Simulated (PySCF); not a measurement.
Density-of-states run of In (part 1 of 2)

In (I4/mmm, 1 atom in the cell), computed with Kohn-Sham DFT of a periodic cell in Gaussian orbitals, PBE, DZVP-MOLOPT-SR/GTH-PBE (PySCF 2.14.0).

The structure derives from an entry of the Crystallography Open Database. The run did not end well. It belongs to a series of runs on one base structure; here: volume = 1.

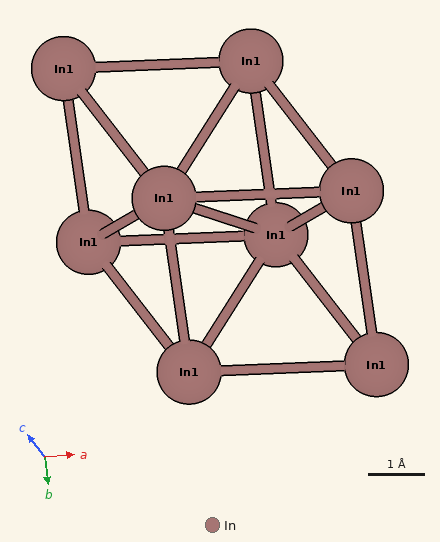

The structure (ball-and-stick view of the cell of the calculation, seen at an oblique angle; atoms are numbered from 1 in the order of the input).

**The input**
```python
import json
import numpy as np
from pyscf.pbc import gto, scf, dft, df
from pyscf.pbc.tools import pyscf_ase
import spglib
from ase import Atoms
from ase.io import read

conv = read('In.cif')
a, x, z = spglib.find_primitive((conv.cell[:], conv.get_scaled_positions(), conv.numbers), symprec=1e-4)
atoms = Atoms(z, cell=a, scaled_positions=x, pbc=True)
cell = pyscf_ase.cell_from_ase(atoms)
cell.basis = 'DZVP-MOLOPT-SR-GTH-q13'
cell.pseudo = 'GTH-PBE-q13'
cell.ke_cutoff = 93  # hartree
cell.exp_to_discard = 0.02
cell.precision = 1e-08
cell.space_group_symmetry = True
cell.symmorphic = False
cell.max_memory = 5880  # MB
cell.verbose = 4
cell.build()

res = {}
kpts = cell.make_kpts([6, 6, 6], space_group_symmetry=True, time_reversal_symmetry=True)
cell.space_group_symmetry = False  # the mesh holds the operations; no search on the supercells of the integral code
mf = dft.KRKS(cell, kpts, xc='pbe')
mf = mf.multigrid_numint()
mf = mf.smearing(sigma=0.00183747, method='fermi')  # hartree
mf.conv_tol = 1e-07
mf.max_cycle = 60

atoms.calc = pyscf_ase.PySCF(method=mf)
print('ASE energy = %.8f eV' % atoms.get_potential_energy())
mf = atoms.calc.method_scan
res.update(converged=bool(mf.converged), e_tot=mf.e_tot, nelec=cell.nelectron, nao=cell.nao, mesh=list(map(int, cell.mesh)), a=cell.lattice_vectors().tolist(), coords=cell.atom_coords().tolist(),
           mo_energy=[np.real(x).tolist() for x in mf.mo_energy], mo_occ=[np.real(x).tolist() for x in mf.mo_occ])
res.update(e_free=mf.e_free, e_zero=mf.e_zero)
res.update(kpts=kpts.kpts_scaled_ibz.tolist(), weights=kpts.weights_ibz.tolist())
res['parts'] = {k: float(np.real(v)) for k, v in mf.scf_summary.items() if np.isscalar(v)}
json.dump(res, open('results.json', 'w'))
if not mf.converged:
    raise SystemExit('SCF not converged')

print('levels (eV)')
for i, kp in enumerate(res['kpts'][:40]):
    print('k %7.4f %7.4f %7.4f  ' % tuple(kp), ' '.join('%.3f' % (x * 27.211386) for x in res['mo_energy'][i][:12]))

mf = mf.to_khf()  # unfold to the whole mesh
kpts = mf.kpts
# Mulliken populations
dm, s = np.asarray(mf.make_rdm1()), np.asarray(mf.get_ovlp())
sites = cell.aoslice_by_atom()[:, 2:]
tot = np.einsum('kij,kji->i', dm, s).real / len(kpts)
res['mulliken'] = [cell.atom_charge(i) - tot[a0:a1].sum() for i, (a0, a1) in enumerate(sites)]
print('Mulliken charges', np.round(res['mulliken'], 5))

# density of states, Gaussians of 0.15 eV
e = np.asarray(mf.mo_energy).real.reshape(1, -1) * 27.211386
ef = mf.get_fermi()
ef = np.max(ef) * 27.211386
x = np.arange(-15, 10.01, 0.1) + round(ef, 1)
dos = np.exp(-((x[:, None, None] - e) / 0.15) ** 2 / 2).sum(-1).T / (0.15 * np.sqrt(2 * np.pi) * len(kpts)) * 2
res.update(dos_e=x.tolist(), dos=dos.tolist())
for a, b in zip(x[::5], dos.T[::5]):
    print('%8.2f' % a, ' '.join('%9.4f' % y for y in b))
res['done'] = True
json.dump(res, open('results.json', 'w'))
```

**File In.cif**
```
data_In
_cell_length_a 3.25094000
_cell_length_b 3.25094000
_cell_length_c 4.94740000
_cell_angle_alpha 90.00000000
_cell_angle_beta 90.00000000
_cell_angle_gamma 90.00000000
_space_group_name_H-M_alt 'I4/mmm'
_space_group_name_Hall '-I 4 2'
_space_group_IT_number 139
loop_
_space_group_symop_operation_xyz
'x,y,z'
'-x,-y,-z'
'-y,x,z'
'y,-x,-z'
'-x,-y,z'
'x,y,-z'
'y,-x,z'
'-y,x,-z'
'x,-y,-z'
'-x,y,z'
'-y,-x,-z'
'y,x,z'
'-x,y,-z'
'x,-y,z'
'y,x,-z'
'-y,-x,z'
'x+1/2,y+1/2,z+1/2'
'-x+1/2,-y+1/2,-z+1/2'
'-y+1/2,x+1/2,z+1/2'
'y+1/2,-x+1/2,-z+1/2'
'-x+1/2,-y+1/2,z+1/2'
'x+1/2,y+1/2,-z+1/2'
'y+1/2,-x+1/2,z+1/2'
'-y+1/2,x+1/2,-z+1/2'
'x+1/2,-y+1/2,-z+1/2'
'-x+1/2,y+1/2,z+1/2'
'-y+1/2,-x+1/2,-z+1/2'
'y+1/2,x+1/2,z+1/2'
'-x+1/2,y+1/2,-z+1/2'
'x+1/2,-y+1/2,z+1/2'
'y+1/2,x+1/2,-z+1/2'
'-y+1/2,-x+1/2,z+1/2'
loop_
_atom_site_label
_atom_site_type_symbol
_atom_site_symmetry_multiplicity
_atom_site_Wyckoff_symbol
_atom_site_fract_x
_atom_site_fract_y
_atom_site_fract_z
_atom_site_occupancy
In1 In 2 a 0.0000000000 0.0000000000 0.0000000000 1
```

Run on 4 threads of AMD EPYC (Zen 3), 192 GiB of memory available, shared host.

Launch command:
```bash
OMP_NUM_THREADS=4 python -u run.py > log
```

**Output**
```
UserWarning: Electron number 13 and spin 0 are not consistent in cell

  warnings.warn('Electron number %d and spin %d are not consistent '
Discarded 0 diffused primitive functions, 0 contracted functions

PySCF version 2.14.0

[INPUT] verbose = 4
[INPUT] num. atoms = 1
[INPUT] num. electrons = 13
[INPUT] charge = 0
[INPUT] spin (= nelec alpha-beta = 2S) = 0
[INPUT] symmetry False subgroup None
[INPUT] Mole.unit = angstrom
[INPUT] Symbol           X                Y                Z      unit          X                Y                Z       unit  Magmom
[INPUT]  1 In     0.000000000000   0.000000000000   0.000000000000 AA    0.000000000000   0.000000000000   0.000000000000 Bohr   0.0

nuclear repulsion = -43.5099901328516
number of shells = 4
number of NR pGTOs = 96
number of NR cGTOs = 25
basis = DZVP-MOLOPT-SR-GTH-q13
ecp = {}
lattice vectors  a1 [-3.071693124, 3.071693124, 4.674615514]
                 a2 [3.071693124, -3.071693124, 4.674615514]
                 a3 [3.071693124, 3.071693124, -4.674615514]
dimension = 3
low_dim_ft_type = None
Cell volume = 176.426
exp_to_discard = 0.02
rcut = 33.531417647125146 (nimgs = [7 7 8])
precision = 1e-08
pseudo = GTH-PBE-q13
ke_cutoff = 93
    = [29 29 29] mesh (24389 PWs)
[Cell] Point group symbol:  4/mmm
time reversal: False
k-points in IBZ                         weights
  0:  0.000000,  0.000000,  0.000000    1/216
  1:  0.500000,  0.000000,  0.500000    4/216
  2:  0.500000,  0.500000,  0.000000    2/216
  3:  0.500000,  0.500000,  0.500000    1/216
  4:  0.666667, -0.000000,  0.333333    8/216
  5:  0.666667,  0.333333,  0.000000    4/216
  6:  0.666667,  0.333333,  0.500000    4/216
  7:  0.666667,  0.333333,  0.666667    4/216
  8:  0.666667,  0.500000,  0.500000    8/216
  9:  0.666667,  0.666667,  0.333333    2/216
 10:  0.666667,  0.666667,  0.666667    8/216
 11:  0.833333, -0.000000,  0.166667    8/216
 12:  0.833333, -0.000000,  0.666667    16/216
 13:  0.833333,  0.166667,  0.000000    4/216
 14:  0.833333,  0.166667,  0.500000    4/216
 15:  0.833333,  0.166667,  0.666667    8/216
 16:  0.833333,  0.166667,  0.833333    4/216
 17:  0.833333,  0.333333,  0.500000    16/216
 18:  0.833333,  0.333333,  0.666667    8/216
 19:  0.833333,  0.333333,  0.833333    16/216
 20:  0.833333,  0.500000,  0.333333    8/216
 21:  0.833333,  0.500000,  0.500000    8/216
 22:  0.833333,  0.500000,  0.666667    16/216
 23:  0.833333,  0.666667,  0.333333    8/216
 24:  0.833333,  0.666667,  0.500000    16/216
 25:  0.833333,  0.666667,  0.833333    8/216
 26:  0.833333,  0.833333,  0.166667    2/216
 27:  0.833333,  0.833333,  0.333333    8/216
 28:  0.833333,  0.833333,  0.666667    4/216
 29:  0.833333,  0.833333,  0.833333    8/216
Create scanner for <class 'pyscf.pbc.scf.smearing.SmearingKsymAdaptedKRKS'>
Set new lattice vectors
[[-1.62547  1.62547  2.4737 ]
 [ 1.62547 -1.62547  2.4737 ]
 [ 1.62547  1.62547 -2.4737 ]]
New geometry
   1 In     0.000000000000   0.000000000000   0.000000000000 AA    0.000000000000   0.000000000000   0.000000000000 Bohr
Discarded 0 diffused primitive functions, 0 contracted functions
time reversal: False
k-points in IBZ                         weights
  0:  0.000000,  0.000000,  0.000000    1/216
  1:  0.000000, -0.000000,  0.166667    1/216
  2:  0.000000, -0.000000,  0.333333    1/216
  3:  0.000000, -0.000000,  0.500000    1/216
  4:  0.000000, -0.000000,  0.666667    1/216
  5:  0.000000, -0.000000,  0.833333    1/216
  6:  0.000000,  0.166667, -0.000000    1/216
  7:  0.000000,  0.166667,  0.166667    1/216
  8: -0.000000,  0.166667,  0.333333    1/216
  9: -0.000000,  0.166667,  0.500000    1/216
 10:  0.000000,  0.166667,  0.666667    1/216
 11:  0.000000,  0.166667,  0.833333    1/216
 12:  0.000000,  0.333333, -0.000000    1/216
 13: -0.000000,  0.333333,  0.166667    1/216
 14:  0.000000,  0.333333,  0.333333    1/216
 15: -0.000000,  0.333333,  0.500000    1/216
 16: -0.000000,  0.333333,  0.666667    1/216
 17: -0.000000,  0.333333,  0.833333    1/216
 18:  0.000000,  0.500000, -0.000000    1/216
 19:  0.000000,  0.500000,  0.166667    1/216
 20: -0.000000,  0.500000,  0.333333    1/216
 21:  0.000000,  0.500000,  0.500000    1/216
 22:  0.000000,  0.500000,  0.666667    1/216
 23:  0.000000,  0.500000,  0.833333    1/216
 24:  0.000000,  0.666667, -0.000000    1/216
 25: -0.000000,  0.666667,  0.166667    1/216
 26: -0.000000,  0.666667,  0.333333    1/216
 27:  0.000000,  0.666667,  0.500000    1/216
 28:  0.000000,  0.666667,  0.666667    1/216
 29: -0.000000,  0.666667,  0.833333    1/216
 30: -0.000000,  0.833333,  0.000000    1/216
 31: -0.000000,  0.833333,  0.166667    1/216
 32: -0.000000,  0.833333,  0.333333    1/216
 33: -0.000000,  0.833333,  0.500000    1/216
 34: -0.000000,  0.833333,  0.666667    1/216
 35: -0.000000,  0.833333,  0.833333    1/216
 36:  0.166667, -0.000000,  0.000000    1/216
 37:  0.166667,  0.000000,  0.166667    1/216
 38:  0.166667, -0.000000,  0.333333    1/216
 39:  0.166667, -0.000000,  0.500000    1/216
 40:  0.166667,  0.000000,  0.666667    1/216
 41:  0.166667,  0.000000,  0.833333    1/216
 42:  0.166667,  0.166667,  0.000000    1/216
 43:  0.166667,  0.166667,  0.166667    1/216
 44:  0.166667,  0.166667,  0.333333    1/216
 45:  0.166667,  0.166667,  0.500000    1/216
 46:  0.166667,  0.166667,  0.666667    1/216
 47:  0.166667,  0.166667,  0.833333    1/216
 48:  0.166667,  0.333333, -0.000000    1/216
 49:  0.166667,  0.333333,  0.166667    1/216
 50:  0.166667,  0.333333,  0.333333    1/216
 51:  0.166667,  0.333333,  0.500000    1/216
 52:  0.166667,  0.333333,  0.666667    1/216
 53:  0.166667,  0.333333,  0.833333    1/216
 54:  0.166667,  0.500000, -0.000000    1/216
 55:  0.166667,  0.500000,  0.166667    1/216
 56:  0.166667,  0.500000,  0.333333    1/216
 57:  0.166667,  0.500000,  0.500000    1/216
 58:  0.166667,  0.500000,  0.666667    1/216
 59:  0.166667,  0.500000,  0.833333    1/216
 60:  0.166667,  0.666667, -0.000000    1/216
 61:  0.166667,  0.666667,  0.166667    1/216
 62:  0.166667,  0.666667,  0.333333    1/216
 63:  0.166667,  0.666667,  0.500000    1/216
 64:  0.166667,  0.666667,  0.666667    1/216
 65:  0.166667,  0.666667,  0.833333    1/216
 66:  0.166667,  0.833333,  0.000000    1/216
 67:  0.166667,  0.833333,  0.166667    1/216
 68:  0.166667,  0.833333,  0.333333    1/216
 69:  0.166667,  0.833333,  0.500000    1/216
 70:  0.166667,  0.833333,  0.666667    1/216
 71:  0.166667,  0.833333,  0.833333    1/216
 72:  0.333333, -0.000000,  0.000000    1/216
 73:  0.333333, -0.000000,  0.166667    1/216
 74:  0.333333,  0.000000,  0.333333    1/216
 75:  0.333333, -0.000000,  0.500000    1/216
 76:  0.333333, -0.000000,  0.666667    1/216
 77:  0.333333,  0.000000,  0.833333    1/216
 78:  0.333333,  0.166667,  0.000000    1/216
 79:  0.333333,  0.166667,  0.166667    1/216
 80:  0.333333,  0.166667,  0.333333    1/216
 81:  0.333333,  0.166667,  0.500000    1/216
 82:  0.333333,  0.166667,  0.666667    1/216
 83:  0.333333,  0.166667,  0.833333    1/216
 84:  0.333333,  0.333333,  0.000000    1/216
 85:  0.333333,  0.333333,  0.166667    1/216
 86:  0.333333,  0.333333,  0.333333    1/216
 87:  0.333333,  0.333333,  0.500000    1/216
 88:  0.333333,  0.333333,  0.666667    1/216
 89:  0.333333,  0.333333,  0.833333    1/216
 90:  0.333333,  0.500000,  0.000000    1/216
 91:  0.333333,  0.500000,  0.166667    1/216
 92:  0.333333,  0.500000,  0.333333    1/216
 93:  0.333333,  0.500000,  0.500000    1/216
 94:  0.333333,  0.500000,  0.666667    1/216
 95:  0.333333,  0.500000,  0.833333    1/216
 96:  0.333333,  0.666667, -0.000000    1/216
 97:  0.333333,  0.666667,  0.166667    1/216
 98:  0.333333,  0.666667,  0.333333    1/216
 99:  0.333333,  0.666667,  0.500000    1/216
100:  0.333333,  0.666667,  0.666667    1/216
101:  0.333333,  0.666667,  0.833333    1/216
102:  0.333333,  0.833333,  0.000000    1/216
103:  0.333333,  0.833333,  0.166667    1/216
104:  0.333333,  0.833333,  0.333333    1/216
105:  0.333333,  0.833333,  0.500000    1/216
106:  0.333333,  0.833333,  0.666667    1/216
107:  0.333333,  0.833333,  0.833333    1/216
108:  0.500000, -0.000000,  0.000000    1/216
109:  0.500000, -0.000000,  0.166667    1/216
110:  0.500000, -0.000000,  0.333333    1/216
111:  0.500000, -0.000000,  0.500000    1/216
112:  0.500000, -0.000000,  0.666667    1/216
113:  0.500000, -0.000000,  0.833333    1/216
114:  0.500000,  0.166667,  0.000000    1/216
115:  0.500000,  0.166667,  0.166667    1/216
116:  0.500000,  0.166667,  0.333333    1/216
117:  0.500000,  0.166667,  0.500000    1/216
118:  0.500000,  0.166667,  0.666667    1/216
119:  0.500000,  0.166667,  0.833333    1/216
120:  0.500000,  0.333333,  0.000000    1/216
121:  0.500000,  0.333333,  0.166667    1/216
122:  0.500000,  0.333333,  0.333333    1/216
123:  0.500000,  0.333333,  0.500000    1/216
124:  0.500000,  0.333333,  0.666667    1/216
125:  0.500000,  0.333333,  0.833333    1/216
126:  0.500000,  0.500000,  0.000000    1/216
127:  0.500000,  0.500000,  0.166667    1/216
128:  0.500000,  0.500000,  0.333333    1/216
129:  0.500000,  0.500000,  0.500000    1/216
130:  0.500000,  0.500000,  0.666667    1/216
131:  0.500000,  0.500000,  0.833333    1/216
132:  0.500000,  0.666667,  0.000000    1/216
133:  0.500000,  0.666667,  0.166667    1/216
134:  0.500000,  0.666667,  0.333333    1/216
135:  0.500000,  0.666667,  0.500000    1/216
136:  0.500000,  0.666667,  0.666667    1/216
137:  0.500000,  0.666667,  0.833333    1/216
138:  0.500000,  0.833333,  0.000000    1/216
139:  0.500000,  0.833333,  0.166667    1/216
140:  0.500000,  0.833333,  0.333333    1/216
141:  0.500000,  0.833333,  0.500000    1/216
142:  0.500000,  0.833333,  0.666667    1/216
143:  0.500000,  0.833333,  0.833333    1/216
144:  0.666667, -0.000000,  0.000000    1/216
145:  0.666667, -0.000000,  0.166667    1/216
146:  0.666667, -0.000000,  0.333333    1/216
147:  0.666667, -0.000000,  0.500000    1/216
148:  0.666667,  0.000000,  0.666667    1/216
149:  0.666667, -0.000000,  0.833333    1/216
150:  0.666667,  0.166667,  0.000000    1/216
151:  0.666667,  0.166667,  0.166667    1/216
152:  0.666667,  0.166667,  0.333333    1/216
153:  0.666667,  0.166667,  0.500000    1/216
154:  0.666667,  0.166667,  0.666667    1/216
155:  0.666667,  0.166667,  0.833333    1/216
156:  0.666667,  0.333333,  0.000000    1/216
157:  0.666667,  0.333333,  0.166667    1/216
158:  0.666667,  0.333333,  0.333333    1/216
159:  0.666667,  0.333333,  0.500000    1/216
160:  0.666667,  0.333333,  0.666667    1/216
161:  0.666667,  0.333333,  0.833333    1/216
162:  0.666667,  0.500000,  0.000000    1/216
163:  0.666667,  0.500000,  0.166667    1/216
164:  0.666667,  0.500000,  0.333333    1/216
165:  0.666667,  0.500000,  0.500000    1/216
166:  0.666667,  0.500000,  0.666667    1/216
167:  0.666667,  0.500000,  0.833333    1/216
```
